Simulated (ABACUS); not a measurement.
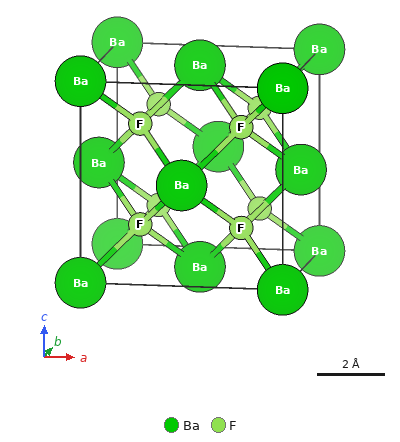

*The input geometry (ball-and-stick view of the cell 4 times as large as that of the calculation, set on its symmetry axes, seen slightly off an axis).*

Near neighbours in the crystal (not all of them lie inside the picture): Ba has 8 F at 2.68 Å; F has 4 Ba at 2.68 Å.

**Run report: BaF$_{2}$, band-structure run (part 1 of 2)**

BaF$_{2}$ (Fm-3m, 3 atoms in the cell), computed with Kohn-Sham DFT of a periodic cell, SCAN, SG15 ONCV 1.2 PBE, no spin polarisation (ABACUS 3.10.1).

The structure derives from an entry of the Crystallography Open Database.

## Input file
```
INPUT_PARAMETERS
suffix              BaF2
calculation         scf
basis_type          pw
pseudo_dir          ./
symmetry            1
dft_functional      scan
ecutwfc             97
pseudo_rcut         10
nspin               1
nbands              22
ks_solver           dav
smearing_method     fd
smearing_sigma      0.00367493
scf_thr             1e-08
scf_nmax            100
mixing_type         broyden
mixing_beta         0.7
cal_force           1
cal_stress          1
mixing_tau          1
out_chg             1
kpar                4
```

## File STRU
```
ATOMIC_SPECIES
Ba 137.3270 Ba_ONCV_PBE-1.2.upf
F 18.9984 F_ONCV_PBE-1.2.upf

LATTICE_CONSTANT
8.2848101991

LATTICE_VECTORS
0.0000000000 0.7071067812 0.7071067812
0.7071067812 0.0000000000 0.7071067812
0.7071067812 0.7071067812 0.0000000000

ATOMIC_POSITIONS
Cartesian

Ba
0.0
1
0.0000000000 0.0000000000 0.0000000000 1 1 1

F
0.0
2
1.0606601718 1.0606601718 1.0606601718 1 1 1
0.3535533906 0.3535533906 0.3535533906 1 1 1
```

## File KPT
```
K_POINTS
0
Gamma
5 5 5 0 0 0
```

Launched with:
```bash
OMP_NUM_THREADS=1 mpirun -np 4 abacus > log
```

## Log
```
ABACUS v3.10.1

               Atomic-orbital Based Ab-initio Computation at UStc

 ------------------------------------------------------------------------------------

 READING GENERAL INFORMATION
                           global_out_dir = OUT.BaF2/
                           global_in_card = INPUT
                               pseudo_dir = ./
                              orbital_dir =
                                    DSIZE = 4
                                    GSIZE = 1

 READING UNITCELL INFORMATION
                                    ntype = 2
                  lattice constant (Bohr) = 8.28481
              lattice constant (Angstrom) = 4.38413

 READING ATOM TYPE 1
                               atom label = Ba
                      L=0, number of zeta = 1
                      L=1, number of zeta = 1
                      L=2, number of zeta = 1
             number of atom for this type = 1

 READING ATOM TYPE 2
                               atom label = F
                      L=0, number of zeta = 1
                      L=1, number of zeta = 1
                      L=2, number of zeta = 1
             number of atom for this type = 2

                        TOTAL ATOM NUMBER = 3
CARTESIAN COORDINATES ( UNIT =       8.284810199100 Bohr ).
    atom                   x                   y                   z     mag                  vx                  vy                  vz
tauc_Ba1            0.0000000000        0.0000000000        0.0000000000  0.0000        0.0000000000        0.0000000000        0.0000000000
tauc_F1            1.0606601718        1.0606601718        1.0606601718  0.0000        0.0000000000        0.0000000000        0.0000000000
tauc_F2            0.3535533906        0.3535533906        0.3535533906  0.0000        0.0000000000        0.0000000000        0.0000000000

                          Volume (Bohr^3) = 402.099
                             Volume (A^3) = 59.5848

 Lattice vectors: (Cartesian coordinate: in unit of a_0)
                   +0           +0.707107           +0.707107
            +0.707107                  +0           +0.707107
            +0.707107           +0.707107                  +0
 Reciprocal vectors: (Cartesian coordinate: in unit of 2 pi/a_0)
            -0.707107           +0.707107           +0.707107
            +0.707107           -0.707107           +0.707107
            +0.707107           +0.707107           -0.707107
 The esolver type has been set to : ksdft_pw

                PAO radial cut off (Bohr) = 10

 Read in pseudopotential file is Ba_ONCV_PBE-1.2.upf
                     pseudopotential type = NC
          exchange-correlation functional = PBE
                 nonlocal core correction = 0
                        valence electrons = 10
                                     lmax = 3
                           number of zeta = 0
                     number of projectors = 8
                           L of projector = 0
                           L of projector = 0
                           L of projector = 1
                           L of projector = 1
                           L of projector = 2
                           L of projector = 2
                           L of projector = 3
                           L of projector = 3
 XC functional updated to : scan
          exchange-correlation functional = SCAN
                PAO radial cut off (Bohr) = 10

 Read in pseudopotential file is F_ONCV_PBE-1.2.upf
                     pseudopotential type = NC
          exchange-correlation functional = PBE
                 nonlocal core correction = 0
                        valence electrons = 7
                                     lmax = 1
                           number of zeta = 0
                     number of projectors = 4
                           L of projector = 0
                           L of projector = 0
                           L of projector = 1
                           L of projector = 1
 XC functional updated to : scan
          exchange-correlation functional = SCAN
     initial pseudo atomic orbital number = 0

 SETUP THE ELECTRONS NUMBER
            electron number of element Ba = 10
      total electron number of element Ba = 10
             electron number of element F = 7
       total electron number of element F = 14
            AUTOSET number of electrons:  = 24
                           occupied bands = 12
                                   NBANDS = 22
                                   NLOCAL = 27

%%%%%%%%%%%%%%%%%%%%%%%%%%%%%%%%%%%%%%%%%%%%%%%%%%%%%%%%%%%%%%%%%%%%%%%%%%%%%%%%%%%%%%%%%%%%%%%%%%%%%%%%%%
 Warning: the number of valence electrons in pseudopotential > 2 for Ba: [Xe] 6s2
 Pseudopotentials with additional electrons can yield (more) accurate outcomes, but may be less efficient.
 If you're confident that your chosen pseudopotential is appropriate, you can safely ignore this warning.
%%%%%%%%%%%%%%%%%%%%%%%%%%%%%%%%%%%%%%%%%%%%%%%%%%%%%%%%%%%%%%%%%%%%%%%%%%%%%%%%%%%%%%%%%%%%%%%%%%%%%%%%%%

 SETUP THE PLANE WAVE BASIS
 energy cutoff for charge/potential (unit:Ry) = 388
            fft grid for charge/potential = [ 54, 54, 54 ]
                        fft grid division = [ 1, 1, 1 ]
        big fft grid for charge/potential = [ 54, 54, 54 ]
                                     nbxx = 157464
                                     nrxx = 157464

 SETUP PLANE WAVES FOR CHARGE/POTENTIAL
                    number of plane waves = 51733
                         number of sticks = 1813

 PARALLEL PW FOR CHARGE/POTENTIAL
     PROC   COLUMNS(POT)             PW
        1           1813          51733
 --------------- sum -------------------
        1           1813          51733
                            number of |g| = 453
                                  max |g| = 674
                                  min |g| = 0

----------- Double Check Mixing Parameters Begin ------------
mixing_type: broyden
mixing_beta: 0.7
mixing_gg0: 1
mixing_gg0_min: 0.1
mixing_ndim: 8
----------- Double Check Mixing Parameters End ------------

 LATTICE VECTORS: (CARTESIAN COORDINATE: IN UNIT OF A0)
                   +0           +0.707107           +0.707107
            +0.707107                  +0           +0.707107
            +0.707107           +0.707107                  +0
                       right hand lattice = 1
                                   NORM_A = 1
                                   NORM_B = 1
                                   NORM_C = 1
                           ALPHA (DEGREE) = 60
                           BETA  (DEGREE) = 60
                           GAMMA (DEGREE) = 60

 The lattice vectors have been changed (STRU_SIMPLE.cif)

(for optimal symmetric configuration:)
                             BRAVAIS TYPE = 3
                     BRAVAIS LATTICE NAME = 03. Cubic F (face-centered)
                                    ibrav = 3
                                    IBRAV = 3
                                  BRAVAIS = FACE CENTERED CUBIC
                       LATTICE CONSTANT A = 1.41421
Original cell was already a primitive cell.
                        ROTATION MATRICES = 48
              PURE POINT GROUP OPERATIONS = 48
                   SPACE GROUP OPERATIONS = 48
                              POINT GROUP = O_h
               POINT GROUP IN SPACE GROUP = O_h

 SETUP K-POINTS
                                    nspin = 1
                   Input type of k points = Monkhorst-Pack(Gamma)
                                   nkstot = 125
                       right hand lattice = 1
(for reciprocal lattice: )
                             BRAVAIS TYPE = 2
                     BRAVAIS LATTICE NAME = 02. Cubic I (body-centered)
                                    ibrav = 2
                       right hand lattice = 1
(for k-lattice: )
                             BRAVAIS TYPE = 2
                     BRAVAIS LATTICE NAME = 02. Cubic I (body-centered)
                                    ibrav = 2
                       right hand lattice = 1
                        ROTATION MATRICES = 48
                               nkstot_ibz = 10
K-POINTS REDUCTION ACCORDING TO SYMMETRY
     IBZ    DIRECT_X    DIRECT_Y    DIRECT_Z  WEIGHT  ibz2bz
       1  0.00000000  0.00000000  0.00000000  0.0080       0
       2  0.20000000  0.20000000  0.20000000  0.0640       1
       3  0.40000000  0.40000000  0.40000000  0.0640       2
       4  0.20000000  0.20000000  0.00000000  0.0480       6
       5  0.40000000  0.40000000  0.20000000  0.1920       7
       6 -0.40000000  0.40000000  0.40000000  0.1920       8
       7  0.40000000  0.20000000  0.20000000  0.0960       9
       8  0.40000000  0.40000000  0.00000000  0.0480      12
       9 -0.20000000  0.40000000  0.40000000  0.0960      13
      10 -0.40000000  0.40000000  0.20000000  0.1920      38

                               nkstot now = 10
[... K-POINTS DIRECT COORDINATES: 10 rows ...]

           k-point number in this process = 3
       minimum distributed K point number = 2
[... stars of the k points ...]

[... K-POINTS CARTESIAN COORDINATES: 3 rows ...]

[... K-POINTS DIRECT COORDINATES: 3 rows ...]

 SETUP PLANE WAVES FOR WAVE FUNCTIONS
     energy cutoff for wavefunc (unit:Ry) = 97
              fft grid for wave functions = [ 54, 54, 54 ]
                    number of plane waves = 7343
                         number of sticks = 499

 PARALLEL PW FOR WAVE FUNCTIONS
     PROC   COLUMNS(POT)             PW
        1            499           7343
 --------------- sum -------------------
        1            499           7343

 SETUP NONLOCAL PSEUDOPOTENTIALS IN PLANE WAVE BASIS
 Ba non-local projectors:
 projector 1 L=0
 projector 2 L=0
 projector 3 L=1
 projector 4 L=1
 projector 5 L=2
 projector 6 L=2
 projector 7 L=3
 projector 8 L=3
 F non-local projectors:
 projector 1 L=0
 projector 2 L=0
 projector 3 L=1
 projector 4 L=1
      TOTAL NUMBER OF NONLOCAL PROJECTORS = 48

 Init Non-Local PseudoPotential table :
 Init Non-Local-Pseudopotential done.

                                     npwx = 6489

 -------------------------------------------
 SELF-CONSISTENT
 -------------------------------------------
                                 init_chg = atomic

 PW ALGORITHM --------------- ION=   1  ELEC=   1--------------------------------

 Density error is 0.511404684456
                          Error Threshold = 0.01
----------------------------------------------------------
     Energy           Rydberg                 eV
----------------------------------------------------------
 E_KohnSham     -147.5066286166      -2006.9306419557
 E_Harris       -142.0631557057      -1932.8683934583
 E_Fermi        0.4263373471         5.8006171903
----------------------------------------------------------

 PW ALGORITHM --------------- ION=   1  ELEC=   2--------------------------------

 Density error is 0.0729270855019
                          Error Threshold = 0.0021308528519
```
